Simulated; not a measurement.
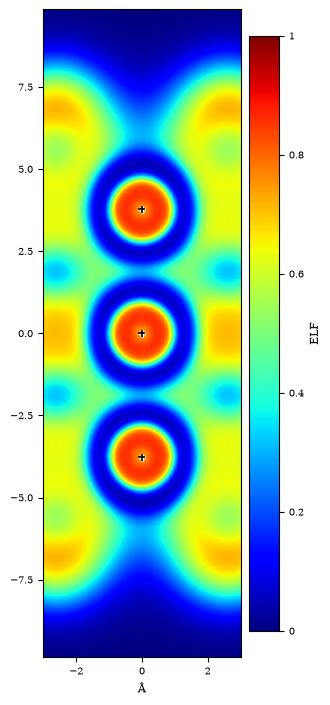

The ELF on a plane through atoms (crosses mark nuclei in the plane).

Level of theory: DFT LDA, scalar-relativistic, plane waves, PAW.

Candidates:
A. Ti$_{2}$Te$_{2}$P, a = 3.57 Å, b = 3.57 Å, c = 27.67 Å, α = 90.00°, β = 90.00°, γ = 120.00°. Space group R-3m; a structure from a database of computed crystals, not necessarily the ambient phase; computed without spin polarisation.
B. TiAs, a = 3.57 Å, b = 3.57 Å, c = 11.86 Å, α = 90.00°, β = 90.00°, γ = 120.00°. Space group P6₃/mmc; computed without spin polarisation.
C. Ca (slab), a = 3.78 Å, b = 5.34 Å, c = 26.33 Å, α = 90.00°, β = 90.00°, γ = 90.00°. 

Which system is this?

Answer. Candidate C: Ca on the (100) plane of the calculation cell, a cut from vacuum to vacuum, which holds Ca. Ca–Ca (3.78 Å): the ELF is about 0.30 at the midpoint (no shared electron pair shows on this line).

Wall time of the runs: LDA cell relaxation (5 atoms), 51 s on 2 threads of Arm Neoverse V1; LDA single point (2 runs, 7 to 8 atoms), 54 to 97 s each on 1 to 2 threads of Arm Neoverse V2. Each time covers all that its run computed. The hosts were shared with other jobs. The program was a development build.
